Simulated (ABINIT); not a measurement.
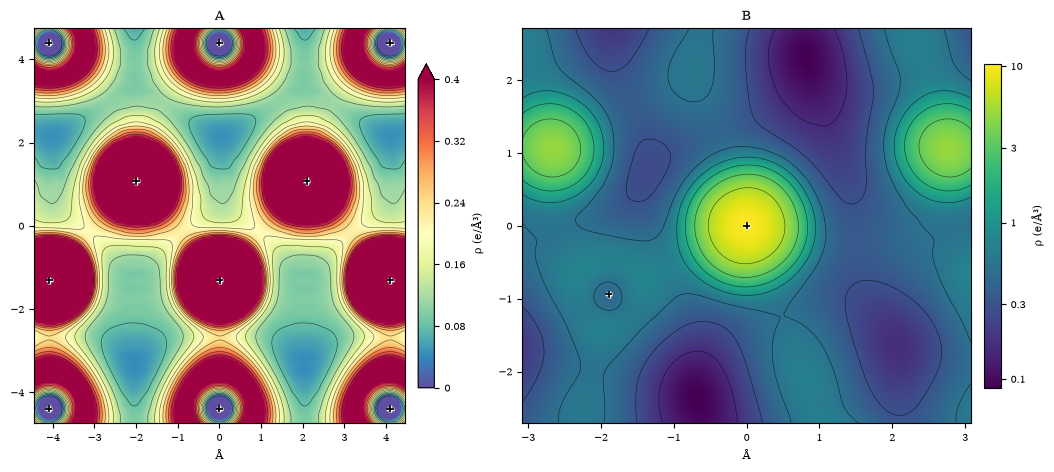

The valence electron density of 2 systems, each on a plane through atoms (crosses mark nuclei in the plane).

Level of theory: Kohn-Sham DFT of a periodic cell, PBEsol, JTH PAW PBE v2.0 in ABINIT.

System 1: B2Ru, the (111) plane of the conventional cell. Space group P1; not relaxed (largest force 1.7 eV/Å); computed pressure about −3 GPa in this cell.

System 2: ZrSnTe, the (100) plane of the conventional cell. Space group P1; a cell that goes back to a database of computed crystals (as listed there, or changed since), not necessarily the ambient phase; not relaxed (largest force 0.7 eV/Å); computed pressure about −3 GPa in this cell.

```yaml
crystal:
  lattice:
    - [4.09708, 0.00000, 0.00000]
    - [0.00000, 4.09708, 0.00000]
    - [0.00000, 0.00000, 8.78584]
  atoms:
    - { symbol: Te, position: [0.01265, 0.49312, 0.38018] }
    - { symbol: Te, position: [0.50386, 0.00055, 0.62183] }
    - { symbol: Sn, position: [0.50044, 0.50355, 0.99916] }
    - { symbol: Sn, position: [0.01160, 0.00437, 0.00256] }
    - { symbol: Zr, position: [0.98965, 0.49528, 0.73161] }
    - { symbol: Zr, position: [0.49753, 0.01294, 0.26907] }
```

Match each panel to its system.

Answer. Panel A is system 2, ZrSnTe: the plane holds Te, Sn and Zr. Panel B is system 1, B2Ru: the plane holds Ru and B. B–Ru (2.12 Å): the density is about 0.8 e/Å³ at the midpoint, with its minimum of 0.69 e/Å³ about 0.9 Å from B.

Timing: of two timed runs behind this (PBEsol single point; inputs of 6 atoms), the shorter took 3 min of wall time and the longer 4.7 min, on 1 to 4 threads or MPI ranks of Arm Neoverse V2. Launch command of the longer: `abinit run.abi > log 2>&1`. The hosts were shared with other jobs, which can slow a run.
